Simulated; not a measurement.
# PdCl2: one candidate structure, part 2 of 3

Where does PdCl2 go from the start given, structure listed in a database for this formula (P2_1/c, No. 14)?

DFT PBE, scalar-relativistic, plane waves, PAW. Earlier steps stand in the parts before.

## 3. Relaxing cell and atoms

Input file input.yaml:

```yaml
crystal:
  lattice:
    - [5.6424992798, 0.0, 0.0]
    - [0.0, 3.97461697, 0.0]
    - [-1.9533962297, 0.0, 6.1474701371]
  atoms:
    - { symbol: Pd, position: [0.0, 0.0, 0.5] }
    - { symbol: Pd, position: [0.0, 0.5, 0.0] }
    - { symbol: Cl, position: [0.24811479, 0.24112905, 0.31243622] }
    - { symbol: Cl, position: [0.75188521, 0.74112905, 0.18756378] }
    - { symbol: Cl, position: [0.75188521, 0.75887095, 0.68756378] }
    - { symbol: Cl, position: [0.24811479, 0.25887095, 0.81243622] }
basis:
  ecutwfc: 420
kpoints:
  mp_grid: { grid: [6, 8, 6] }
hamiltonian:
  xc: pbe
scf:
  occupations: { method: gaussian, width: 0.02 }
output:
  forces: true
  stress: true
  eigenvalues: true
relax:
  adjacent_minimum: "off"
  f_tol: 0.01
  max_steps: 80
  cell: { stress_tol: 0.05 }
```

Command:

```console
> dft run input.yaml --threads 1 --pin off --max-ram 2560MiB --backend cpu --events-out ev --progress --plain --runs-dir out
```

Standard output:

```text
Warning: RAYON_NUM_THREADS=1 ignored (pool sized by the plan → 1); use --threads N
Engine: dft, x86_64-unknown-linux-gnu
Pseudopotentials: kind: paw
Pseudopotential: Pd, paw, valence charge 18, recommended cutoff 420 eV (normal), Pd.paw
Pseudopotential: Cl, paw, valence charge 7, recommended cutoff 420 eV (normal), Cl.paw
Functional definition: PBE
  parameter kappa = 0.804
  parameter beta = 0.06672455060314922
  exchange = pbe_x(kappa = kappa, mu = beta*pi^2/3)
  correlation = pbe_c(beta = beta)
Crystal: 6 atoms, lattice volume = 137.868 Å³
Basis set: ecut = 420 eV, 2699 PW (Γ), exchange–correlation on 80×54×90 points (8 copies of the dense FFT grid, shifted against one another)
Bands: 39, of which v1, the nominal top of the filled ones, is band 32 counted from 1 (31 counted from 0)
Symmetry: 4 space group operations
Space group: P21/c (ITA 14), of the structure as read, at distance tolerance 5.2e-5 Å
k-points: 100 of 288
Non-local potential: Pd, projectors of the file, l = 0: 2, l = 1: 2, l = 2: 2, l = 3: 1
Non-local potential: Cl, projectors of the file, l = 0: 2, l = 1: 2, l = 2: 2
PAW form: soft (Blöchl's): semilocal exchange-correlation on the pseudo side does not see the compensation charge
PAW one-centre angular grid: Pd, 590 points (default); XC on 64 Gauss nodes
PAW one-centre angular grid: Cl, 110 points (default); XC on 64 Gauss nodes
Initial density: superposition of atomic densities (neutral atoms: chi_scale 0, normalization atom), corrected by the library's trained network
Initial wavefunctions: pseudopotential atomic-orbital guess
Functional: x = pbe(κ = 0.804, μ = 0.2195149727645171), c = pbe(β = 0.06672455060314922)
SCF iter   1: F=—  HF=-18266.562933 eV  |F-HF|=—  |Δ(HF+E_count)|=         —  Δρ=2.80e-3  dr2=4.30e-3  ethr=1.77e-3  ⟨swp⟩=8.2  Hψ=17708  notcnv=0  defer=4
preconditioner: auto → Resta (q_TF=auto, 2.401 Å⁻¹)  ε∞=5.7  [insulator: Δε(μ)=0.609 eV  Ē_g=10.076 eV  σ=0.020 eV  W_gap=1.00  n_scr=34 (ndim 8)  ℏωp=21.9 eV  f_vac=0.091  D(μ)=0.00/eV (n_scr^D=0)  ε∞_Penn≈5.7]
SCF iter   2: F=—  HF=-18266.563035 eV  |F-HF|=—  |Δ(HF+E_count)|=   1.02e-4  Δρ=1.54e-3  dr2=1.03e-3  ethr=6.72e-6  ⟨swp⟩=2.0  Hψ=7378  notcnv=0  defer=114
SCF iter   3: F=—  HF=-18266.563121 eV  |F-HF|=—  |Δ(HF+E_count)|=   8.65e-5  Δρ=5.25e-4  dr2=4.29e-4  ethr=1.61e-6  ⟨swp⟩=2.9  Hψ=6889  notcnv=0  defer=114
SCF iter   4: F=—  HF=-18266.563089 eV  |F-HF|=—  |Δ(HF+E_count)|=   3.27e-5  Δρ=1.13e-4  dr2=1.99e-5  ethr=6.70e-7  ⟨swp⟩=2.1  Hψ=4804  notcnv=0  defer=114
SCF iter   5: F=—  HF=-18266.563098 eV  |F-HF|=—  |Δ(HF+E_count)|=   8.85e-6  Δρ=5.30e-5  dr2=3.97e-6  ethr=3.10e-8  ⟨swp⟩=2.0  Hψ=5269  notcnv=0  defer=114
SCF iter   6: F=—  HF=-18266.563101 eV  |F-HF|=—  |Δ(HF+E_count)|=   3.51e-6  Δρ=1.10e-5  dr2=1.65e-7  ethr=6.21e-9  ⟨swp⟩=2.0  Hψ=5742  notcnv=0  defer=114
SCF iter   7: F=-18266.563101 eV  HF=-18266.563101 eV  |F-HF|=8.19e-9  |Δ(HF+E_count)|=   1.72e-7  Δρ=2.82e-6  dr2=9.81e-9  ethr=1.56e-10  ⟨swp⟩=9.5  Hψ=15641  notcnv=0
SCF 1 converged in 7 iterations: F = -18266.563101 eV  dr2 = 9.81e-9
relax step   1: F+E_penalty+E_count = -18266.56310123 eV  Δ(F+E_penalty+E_count) = +0.000e0 eV  max|allowed force component| = 4.453e-2 eV/Å  Δτ_max = 0.0000 Å  P = +1.754 GPa  Ω = 137.868 Å³  (7 SCF iters, dr2 threshold 1.00e-7 eV, accepted)
Crystal: 6 atoms, lattice volume = 150.229 Å³
Basis set: ecut = 420 eV, 2917 PW (Γ), exchange–correlation on 80×54×90 points (8 copies of the dense FFT grid, shifted against one another)
Initial density: handed on by an earlier stage of this run
Initial wavefunctions: those handed on with the density
iter 1 solved again at ethr=6.30e-5 eV; its pass at ethr=3.10e-3 eV (dr2=4.03e-2 eV) is discarded
SCF iter   1: F=—  HF=-18266.635791 eV  |F-HF|=—  |Δ(HF+E_count)|=         —  Δρ=7.95e-3  dr2=4.02e-2  ethr=6.30e-5  ⟨swp⟩=3.1  Hψ=21372  notcnv=0
preconditioner: auto → Resta (q_TF=auto, 2.367 Å⁻¹)  ε∞=5.5  [insulator: Δε(μ)=0.632 eV  Ē_g=9.929 eV  σ=0.020 eV  W_gap=1.00  n_scr=34 (ndim 8)  ℏωp=21.0 eV  f_vac=0.172  D(μ)=0.00/eV (n_scr^D=0)  ε∞_Penn≈5.5]
SCF iter   2: F=—  HF=-18266.630706 eV  |F-HF|=—  |Δ(HF+E_count)|=   5.09e-3  Δρ=3.92e-3  dr2=1.12e-2  ethr=6.29e-5  ⟨swp⟩=2.0  Hψ=4452  notcnv=0
SCF iter   3: F=—  HF=-18266.629991 eV  |F-HF|=—  |Δ(HF+E_count)|=   7.15e-4  Δρ=1.08e-3  dr2=2.02e-3  ethr=1.75e-5  ⟨swp⟩=2.8  Hψ=7219  notcnv=0
SCF iter   4: F=—  HF=-18266.629763 eV  |F-HF|=—  |Δ(HF+E_count)|=   2.28e-4  Δρ=3.73e-4  dr2=3.84e-4  ethr=3.16e-6  ⟨swp⟩=2.6  Hψ=6708  notcnv=0
SCF iter   5: F=—  HF=-18266.629812 eV  |F-HF|=—  |Δ(HF+E_count)|=   4.93e-5  Δρ=1.23e-4  dr2=3.81e-5  ethr=6.01e-7  ⟨swp⟩=2.4  Hψ=5846  notcnv=0
SCF iter   6: F=—  HF=-18266.629837 eV  |F-HF|=—  |Δ(HF+E_count)|=   2.47e-5  Δρ=2.46e-5  dr2=1.41e-6  ethr=5.96e-8  ⟨swp⟩=2.0  Hψ=5615  notcnv=0
SCF iter   7: F=-18266.629839 eV  HF=-18266.629839 eV  |F-HF|=1.08e-7  |Δ(HF+E_count)|=   1.96e-6  Δρ=5.85e-6  dr2=4.23e-8  ethr=9.37e-10  ⟨swp⟩=6.2  Hψ=16227  notcnv=0
SCF 2 converged in 7 iterations: F = -18266.629839 eV  dr2 = 4.23e-8
relax step   2: F+E_penalty+E_count = -18266.62983880 eV  Δ(F+E_penalty+E_count) = -6.674e-2 eV  max|allowed force component| = 6.976e-2 eV/Å  Δτ_max = 0.0863 Å  P = +0.488 GPa  Ω = 150.229 Å³  energy of the carried Pulay correction = -2.133e-3 eV  (7 SCF iters, dr2 threshold 6.00e-7 eV, accepted)
Crystal: 6 atoms, lattice volume = 157.168 Å³
Basis set: ecut = 420 eV, 3059 PW (Γ), exchange–correlation on 80×54×90 points (8 copies of the dense FFT grid, shifted against one another)
iter 1 solved again at ethr=1.59e-5 eV; its pass at ethr=3.10e-3 eV (dr2=1.02e-2 eV) is discarded
SCF iter   1: F=—  HF=-18266.649068 eV  |F-HF|=—  |Δ(HF+E_count)|=         —  Δρ=4.13e-3  dr2=1.05e-2  ethr=1.59e-5  ⟨swp⟩=3.0  Hψ=21644  notcnv=0
preconditioner: auto → Resta (q_TF=auto, 2.349 Å⁻¹)  ε∞=5.3  [insulator: Δε(μ)=0.717 eV  Ē_g=9.861 eV  σ=0.020 eV  W_gap=1.00  n_scr=34 (ndim 8)  ℏωp=20.5 eV  f_vac=0.197  D(μ)=0.00/eV (n_scr^D=0)  ε∞_Penn≈5.3]
SCF iter   2: F=—  HF=-18266.648337 eV  |F-HF|=—  |Δ(HF+E_count)|=   7.31e-4  Δρ=2.02e-3  dr2=2.32e-3  ethr=1.59e-5  ⟨swp⟩=2.0  Hψ=5042  notcnv=0
SCF iter   3: F=—  HF=-18266.648434 eV  |F-HF|=—  |Δ(HF+E_count)|=   9.69e-5  Δρ=9.27e-4  dr2=6.81e-4  ethr=3.63e-6  ⟨swp⟩=2.9  Hψ=6883  notcnv=0
SCF iter   4: F=—  HF=-18266.648489 eV  |F-HF|=—  |Δ(HF+E_count)|=   5.55e-5  Δρ=1.32e-4  dr2=4.01e-5  ethr=1.06e-6  ⟨swp⟩=2.7  Hψ=7074  notcnv=0
SCF iter   5: F=—  HF=-18266.648531 eV  |F-HF|=—  |Δ(HF+E_count)|=   4.20e-5  Δρ=3.48e-5  dr2=2.92e-6  ethr=6.27e-8  ⟨swp⟩=2.5  Hψ=6143  notcnv=0
SCF iter   6: F=-18266.648534 eV  HF=-18266.648534 eV  |F-HF|=1.38e-7  |Δ(HF+E_count)|=   2.44e-6  Δρ=9.05e-6  dr2=1.15e-7  ethr=9.37e-10  ⟨swp⟩=6.2  Hψ=16354  notcnv=0
SCF 3 converged in 6 iterations: F = -18266.648534 eV  dr2 = 1.15e-7
relax step   3: F+E_penalty+E_count = -18266.64853399 eV  Δ(F+E_penalty+E_count) = -1.870e-2 eV  max|allowed force component| = 4.690e-2 eV/Å  Δτ_max = 0.0279 Å  P = -0.041 GPa  Ω = 157.168 Å³  energy of the carried Pulay correction = -3.253e-3 eV  (6 SCF iters, dr2 threshold 6.00e-7 eV, accepted)
[... from here on, the SCF cycles and remarks between the steps are left out ...]
relax step   4: F+E_penalty+E_count = -18266.64998583 eV  Δ(F+E_penalty+E_count) = -1.452e-3 eV  max|allowed force component| = 7.661e-3 eV/Å  Δτ_max = 0.0208 Å  P = -0.027 GPa  Ω = 159.718 Å³  energy of the carried Pulay correction = -3.651e-3 eV  (6 SCF iters, dr2 threshold 1.37e-7 eV, accepted)
relax step   5: F+E_penalty+E_count = -18266.65003536 eV  Δ(F+E_penalty+E_count) = -4.953e-5 eV  max|allowed force component| = 1.380e-3 eV/Å  Δτ_max = 0.0039 Å  P = -0.002 GPa  Ω = 160.085 Å³  energy of the carried Pulay correction = -3.708e-3 eV  (8 SCF iters, accepted)
relax step   6: F+E_penalty+E_count = -18266.65008669 eV  Δ(F+E_penalty+E_count) = -5.133e-5 eV  max|allowed force component| = 5.333e-3 eV/Å  Δτ_max = 0.0033 Å  P = +0.016 GPa  Ω = 160.268 Å³  energy of the carried Pulay correction = -3.737e-3 eV  (8 SCF iters, accepted)
relax step   7: F+E_penalty+E_count = -18266.65013265 eV  Δ(F+E_penalty+E_count) = -4.595e-5 eV  max|allowed force component| = 4.001e-3 eV/Å  Δτ_max = 0.0029 Å  P = +0.015 GPa  Ω = 160.286 Å³  energy of the carried Pulay correction = -3.739e-3 eV  (8 SCF iters, accepted)
relax step   8: F+E_penalty+E_count = -18266.65771840 eV  Δ(F+E_penalty+E_count) = -7.586e-3 eV  max|allowed force component| = 3.549e-3 eV/Å  Δτ_max = 0.0000 Å  P = +0.105 GPa  Ω = 160.286 Å³  stress off target by 1.66e-1 GPa  SCF on the basis re-selected at this cell (its energy is not comparable with the rows above)  (7 SCF iters)
relax step   9: F+E_penalty+E_count = -18266.65920485 eV  Δ(F+E_penalty+E_count) = -1.486e-3 eV  max|allowed force component| = 5.421e-3 eV/Å  Δτ_max = 0.0178 Å  P = +0.030 GPa  Ω = 162.642 Å³  energy of the carried Pulay correction = -3.626e-4 eV  (6 SCF iters, dr2 threshold 6.91e-8 eV, accepted)
relax step  10: F+E_penalty+E_count = -18266.66050085 eV  Δ(F+E_penalty+E_count) = -1.296e-3 eV  max|allowed force component| = 1.155e-2 eV/Å  Δτ_max = 0.0484 Å  P = +0.013 GPa  Ω = 167.937 Å³  energy of the carried Pulay correction = -1.395e-3 eV  (8 SCF iters, dr2 threshold 1.37e-8 eV, accepted)
relax step  11: F+E_penalty+E_count = -18266.66121410 eV  Δ(F+E_penalty+E_count) = -7.133e-4 eV  max|allowed force component| = 1.098e-2 eV/Å  Δτ_max = 0.0295 Å  P = +0.035 GPa  Ω = 168.100 Å³  energy of the carried Pulay correction = -1.430e-3 eV  (7 SCF iters, dr2 threshold 1.67e-8 eV, accepted)
relax step  12: F+E_penalty+E_count = -18266.66134129 eV  Δ(F+E_penalty+E_count) = -1.272e-4 eV  max|allowed force component| = 1.404e-2 eV/Å  Δτ_max = 0.0358 Å  P = +0.015 GPa  Ω = 171.266 Å³  energy of the carried Pulay correction = -2.185e-3 eV  (8 SCF iters, dr2 threshold 1.52e-8 eV, accepted)
relax step  13: F+E_penalty+E_count = -18266.66160743 eV  Δ(F+E_penalty+E_count) = -2.661e-4 eV  max|allowed force component| = 1.741e-2 eV/Å  Δτ_max = 0.0577 Å  P = -0.103 GPa  Ω = 174.365 Å³  energy of the carried Pulay correction = -3.065e-3 eV  (8 SCF iters, dr2 threshold 3.10e-8 eV, accepted)
relax step  14: F+E_penalty+E_count = -18266.65788431 eV  Δ(F+E_penalty+E_count) = +3.723e-3 eV  max|allowed force component| = 9.846e-2 eV/Å  Δτ_max = 0.1381 Å  P = -0.647 GPa  Ω = 177.534 Å³  energy of the carried Pulay correction = -4.057e-3 eV  (7 SCF iters, dr2 threshold 9.58e-8 eV, rejected (line search))
relax step  15: F+E_penalty+E_count = -18266.66510581 eV  Δ(F+E_penalty+E_count) = -3.498e-3 eV  max|allowed force component| = 1.213e-2 eV/Å  Δτ_max = 0.0555 Å  P = -0.057 GPa  Ω = 174.648 Å³  energy of the carried Pulay correction = -3.093e-3 eV  (10 SCF iters, accepted)
relax step  16: F+E_penalty+E_count = -18266.66843237 eV  Δ(F+E_penalty+E_count) = -3.327e-3 eV  max|allowed force component| = 3.502e-2 eV/Å  Δτ_max = 0.0975 Å  P = -0.202 GPa  Ω = 173.943 Å³  energy of the carried Pulay correction = -2.788e-3 eV  (8 SCF iters, dr2 threshold 3.25e-8 eV, accepted)
relax step  17: F+E_penalty+E_count = -18266.66964883 eV  Δ(F+E_penalty+E_count) = -1.216e-3 eV  max|allowed force component| = 1.750e-2 eV/Å  Δτ_max = 0.0140 Å  P = -0.045 GPa  Ω = 172.229 Å³  energy of the carried Pulay correction = -2.301e-3 eV  (6 SCF iters, dr2 threshold 2.33e-7 eV, accepted)
relax step  18: F+E_penalty+E_count = -18266.67002025 eV  Δ(F+E_penalty+E_count) = -3.714e-4 eV  max|allowed force component| = 4.581e-3 eV/Å  Δτ_max = 0.0193 Å  P = +0.018 GPa  Ω = 172.055 Å³  energy of the carried Pulay correction = -2.230e-3 eV  (6 SCF iters, dr2 threshold 8.34e-8 eV, accepted)
iter 1 solved again at ethr=3.40e-7 eV; its pass at ethr=3.10e-3 eV (dr2=2.18e-4 eV) is discarded
SCF iter   1: F=—  HF=-18266.669812 eV  |F-HF|=—  |Δ(HF+E_count)|=         —  Δρ=2.40e-4  dr2=7.76e-6  ethr=3.40e-7  ⟨swp⟩=3.0  Hψ=28649  notcnv=0
preconditioner: auto → Resta (q_TF=auto, 2.314 Å⁻¹)  ε∞=5.0  [insulator: Δε(μ)=0.802 eV  Ē_g=9.812 eV  σ=0.020 eV  W_gap=1.00  n_scr=34 (ndim 8)  ℏωp=19.6 eV  f_vac=0.265  D(μ)=0.00/eV (n_scr^D=0)  ε∞_Penn≈5.0]
SCF iter   2: F=—  HF=-18266.671544 eV  |F-HF|=—  |Δ(HF+E_count)|=   1.73e-3  Δρ=1.17e-4  dr2=1.81e-6  ethr=1.21e-8  ⟨swp⟩=2.0  Hψ=6149  notcnv=0
SCF iter   3: F=—  HF=-18266.672154 eV  |F-HF|=—  |Δ(HF+E_count)|=   6.10e-4  Δρ=2.71e-5  dr2=5.89e-7  ethr=2.83e-9  ⟨swp⟩=2.0  Hψ=6900  notcnv=0
SCF iter   4: F=—  HF=-18266.672172 eV  |F-HF|=—  |Δ(HF+E_count)|=   1.79e-5  Δρ=5.74e-6  dr2=9.68e-9  ethr=9.21e-10  ⟨swp⟩=2.7  Hψ=6442  notcnv=0
SCF iter   5: F=—  HF=-18266.672173 eV  |F-HF|=—  |Δ(HF+E_count)|=   1.01e-6  Δρ=4.94e-7  dr2=3.54e-10  ethr=1.51e-11  ⟨swp⟩=2.0  Hψ=6218  notcnv=0
SCF iter   6: F=—  HF=-18266.672173 eV  |F-HF|=—  |Δ(HF+E_count)|=   1.51e-9  Δρ=1.61e-7  dr2=6.82e-11  ethr=1.00e-12  ⟨swp⟩=4.2  Hψ=13172  notcnv=0
SCF iter   7: F=-18266.672173 eV  HF=-18266.672173 eV  |F-HF|=1.82e-11  |Δ(HF+E_count)|=  5.28e-10  Δρ=4.01e-8  dr2=1.79e-12  ethr=1.00e-12  ⟨swp⟩=4.0  Hψ=12498  notcnv=0
SCF 19 converged in 7 iterations: F = -18266.672173 eV  dr2 = 1.79e-12
relax step  19: F+E_penalty+E_count = -18266.67217255 eV  Δ(F+E_penalty+E_count) = -2.152e-3 eV  max|allowed force component| = 4.655e-3 eV/Å  Δτ_max = 0.0000 Å  P = +0.014 GPa  Ω = 172.055 Å³  stress off target by 4.70e-2 GPa  SCF on the basis re-selected at this cell (its energy is not comparable with the rows above)  (7 SCF iters)
basis re-selected at this cell: Δ(F+E_penalty+E_count) = -2.152e-3 eV, ΔP = -0.004 GPa vs the last step (what re-selecting the basis moved, of the pressure what is left beyond the Pulay correction that the steps carried, after the strain that the cell walked since its last selection, with what the two solves' SCF thresholds leave and, on support functions, any second-order correction that the steps lacked; it is no measure of the basis error at this ecutwfc). This SCF's stress stands 4.70e-2 GPa from its target on what of the cell is left free (relax.cell.stress_tol is 5.00e-2 GPa) and its largest allowed force component is 4.66e-3 eV/Å (relax.f_tol is 1.00e-2 eV/Å): within both
SCF converged after 7 iterations
Free energy (F): -18266.672173 eV
Harris-Foulkes:  -18266.672173 eV  (|F-HF|=1.82e-11)
Internal energy: -18266.672173 eV  (E = F + TS)
E sigma→0 (E₀):  -18266.672173 eV
Fermi energy:    3.559895 eV
--- Per-component energies (eV) ---
  E_band       = -949.054790
  E_kinetic    = 1665.954511
  E_local      = -9387.674160  (includes V_loc(G=0)·N_el)
  E_nonlocal   = 550.329163
  E_hartree    = 3886.785375
  E_xc         = -761.173487
  E_vxc        = -905.013827  (∫ρ·V_xc dr)
  E_paw        = -10137.782855  (= ΣΔE_a)
  E_vpaw       = -646.222008  (= ΣTr[D̂ρ^β])
  E_aug_tail   = 0.000787  (compensation charges beyond the density's cutoff)
  E_ewald      = -4083.111505
  E_smearing   = -0.000000  (= −TS)
  E_closure    = -0.000000  (closes the sum)
  Σ components = -18266.672173   (vs F -18266.672173, Δ=0.00e0)
--- Forces (eV/Å), atoms counted from 1 ---
  atom   1  Pd     0.00000000     0.00000000     0.00000000
  atom   2  Pd     0.00000000     0.00000000    -0.00000000
  atom   3  Cl     0.00272407    -0.00034084     0.00465518
  atom   4  Cl    -0.00272407    -0.00034084    -0.00465518
  atom   5  Cl    -0.00272407     0.00034084    -0.00465518
  atom   6  Cl     0.00272407     0.00034084     0.00465518
  max |Σ_I F_I| component: 8.67e-19 eV/Å
--- Stress (GPa, compression-positive) ---
       -0.002601       0.000000       0.015067
        0.000000       0.046981      -0.000000
        0.015067      -0.000000      -0.002174
  P = ⅓ Tr σ = 0.0141 GPa (0.141 kbar)
--- Band table (eV; the first three rows and the last of 100) ---
  k-point 0: bands = ["-80.6063", "-80.6061", "-46.6935", "-46.6934", "-46.6480", "-46.6447", "-45.6793", "-45.6782", "-12.2823", "-11.5642", "-11.4870", "-11.4845", "-2.7003", "-2.2693", "-1.5076", "-1.3408", "-1.0375", "-0.7583", "0.0995", "0.2212", "0.7450", "0.8502", "1.0854", "1.1182", "1.3787", "1.5936", "1.6099", "1.7836", "2.5093", "2.5460", "2.8735", "3.1287", "4.3145", "5.2243", "7.4611", "8.4593", "9.8883", "9.9279", "12.0443"]
  k-point 1: bands = ["-80.6063", "-80.6061", "-46.6935", "-46.6934", "-46.6478", "-46.6449", "-45.6792", "-45.6783", "-12.2357", "-11.5591", "-11.5468", "-11.4919", "-2.5293", "-2.2349", "-1.4360", "-1.4115", "-1.2010", "-0.4008", "-0.1383", "0.0291", "0.4685", "0.7362", "0.9171", "1.1263", "1.6506", "1.7563", "1.8366", "1.9134", "2.4723", "2.5341", "2.8054", "3.0815", "4.2561", "5.0026", "7.7036", "8.6208", "9.7751", "10.0036", "11.7225"]
  k-point 2: bands = ["-80.6063", "-80.6062", "-46.6935", "-46.6934", "-46.6472", "-46.6456", "-45.6790", "-45.6785", "-12.1043", "-11.7085", "-11.5452", "-11.5063", "-2.1321", "-2.0562", "-1.7132", "-1.2412", "-1.0246", "-0.6507", "-0.3895", "-0.0728", "0.0405", "0.4074", "0.8699", "1.2727", "2.0076", "2.0457", "2.0800", "2.1936", "2.3739", "2.4727", "2.6915", "2.9412", "4.1523", "4.5426", "8.3141", "8.9832", "9.5631", "9.8378", "11.3335"]
  k-point 99: bands = ["-80.6062", "-80.6062", "-46.6936", "-46.6936", "-46.6464", "-46.6464", "-45.6789", "-45.6789", "-11.8224", "-11.8224", "-11.5621", "-11.5621", "-2.4451", "-2.4451", "-1.3784", "-1.3784", "-0.6556", "-0.6556", "0.0418", "0.0418", "0.1060", "0.1060", "1.0807", "1.0807", "1.3914", "1.3914", "1.7191", "1.7191", "2.5269", "2.5269", "2.9866", "2.9866", "4.6553", "4.6553", "9.7162", "9.7162", "10.1083", "10.1083", "11.4157"]
--- Relaxed structure (17 steps of the walk, 16 accepted, 2 SCFs on fresh bases) ---
  F+E_penalty+E_count = -18266.67217255 eV   max|allowed force component| = 4.655e-3 eV/Å   (the final SCF, on the basis selected at the relaxed cell)
  cell:  # Å, volume = 172.0553 Å³
    - [6.497356333225418, 1.5714467488343363e-17, 0.07077166992482917]
    - [1.1069383628861834e-17, 4.444586164473372, -2.7081073639844762e-17]
    - [-2.1722368101673575, -4.7326065667976374e-17, 5.9343324853927895]
  atoms:
    - { symbol: Pd, position: [0.0, 6.489927679006254e-19, 0.49999999999999994] }
    - { symbol: Pd, position: [1.3887241336023823e-20, 0.49999999999999994, 1.8812329161853066e-19] }
    - { symbol: Cl, position: [0.20274163784730703, 0.17915400926051117, 0.284563404404314] }
    - { symbol: Cl, position: [0.7972583621526929, 0.679154009260511, 0.215436595595686] }
    - { symbol: Cl, position: [0.797258362152693, 0.8208459907394889, 0.7154365955956857] }
    - { symbol: Cl, position: [0.20274163784730714, 0.3208459907394888, 0.7845634044043142] }
```

Wall time 13 min (1 thread of Intel Xeon Platinum 8259CL at 2.50GHz (Skylake/Cascade Lake), shared host); peak memory 0.79 GiB.

Step by step:

| step | energy from step 1 (eV/cell) | largest force component (eV/Å) | pressure (GPa) | volume (Å³) |
| --- | --- | --- | --- | --- |
| 1 | 0.0000 | 0.0445 | 1.75 | 137.87 |
| 2 | -0.0667 | 0.0698 | 0.49 | 150.23 |
| 3 | -0.0854 | 0.0469 | -0.04 | 157.17 |
| 4 | -0.0869 | 0.0077 | -0.03 | 159.72 |
| 5 | -0.0869 | 0.0014 | 0.00 | 160.08 |
| 6 | -0.0870 | 0.0053 | 0.02 | 160.27 |
| 7 | -0.0870 | 0.0040 | 0.01 | 160.29 |
| 8 | -0.0946 | 0.0035 | 0.11 | 160.29 |
| 9 | -0.0961 | 0.0054 | 0.03 | 162.64 |
| 10 | -0.0974 | 0.0116 | 0.01 | 167.94 |
| 11 | -0.0981 | 0.0110 | 0.03 | 168.10 |
| 12 | -0.0982 | 0.0140 | 0.02 | 171.27 |
| 13 | -0.0985 | 0.0174 | -0.10 | 174.36 |
| 14 | -0.0948 | 0.0985 | -0.65 | 177.53 |
| 15 | -0.1020 | 0.0121 | -0.06 | 174.65 |
| 16 | -0.1053 | 0.0350 | -0.20 | 173.94 |
| 17 | -0.1065 | 0.0175 | -0.05 | 172.23 |
| 18 | -0.1069 | 0.0046 | 0.02 | 172.06 |
| 19 | -0.1091 | 0.0047 | 0.01 | 172.06 |

Step 1 is the start. Steps 8, 19 each repeat the geometry before them on a plane-wave basis chosen anew, so the energy can jump there without any move. Step 14 was tried and not accepted.

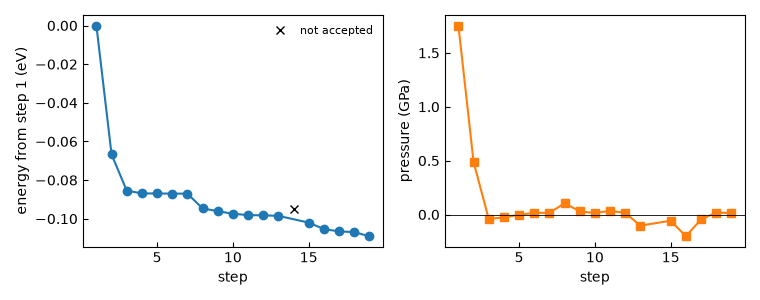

Energy and pressure along the relaxation.

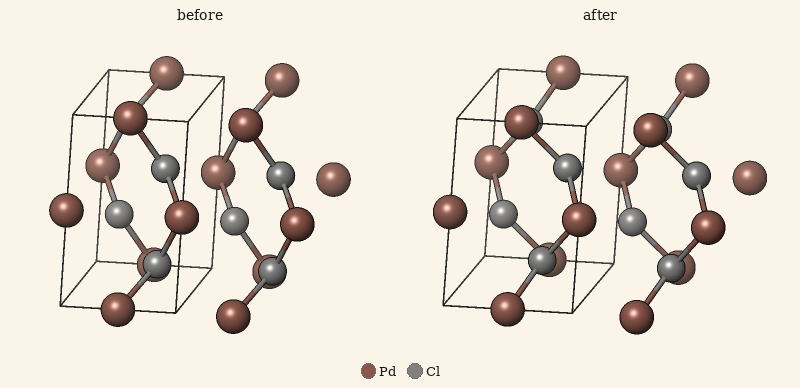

Before and after, at one scale.

|  | before | after | change |
| --- | --- | --- | --- |
| a (Å) | 5.642 | 6.498 | +15.2 % |
| b (Å) | 3.975 | 4.445 | +11.8 % |
| c (Å) | 6.450 | 6.319 | -2.0 % |
| β (°) | 107.63 | 109.48 | +1.7 % |
| volume (Å³/atom) | 22.98 | 28.68 | +24.8 % |
| shortest distance (Å) | 2.317 | 2.328 | +0.5 % |
| space group (0.01 Å) | P2_1/c | P2_1/c | same |

The end holds layers, chains or molecules that no bond joins, and this functional has no dispersion term, so the space between them comes out too large.

The run keeps the 4 symmetry operations of the start, so it could not have lowered the symmetry.

(Part 2 of 3 ends here.)
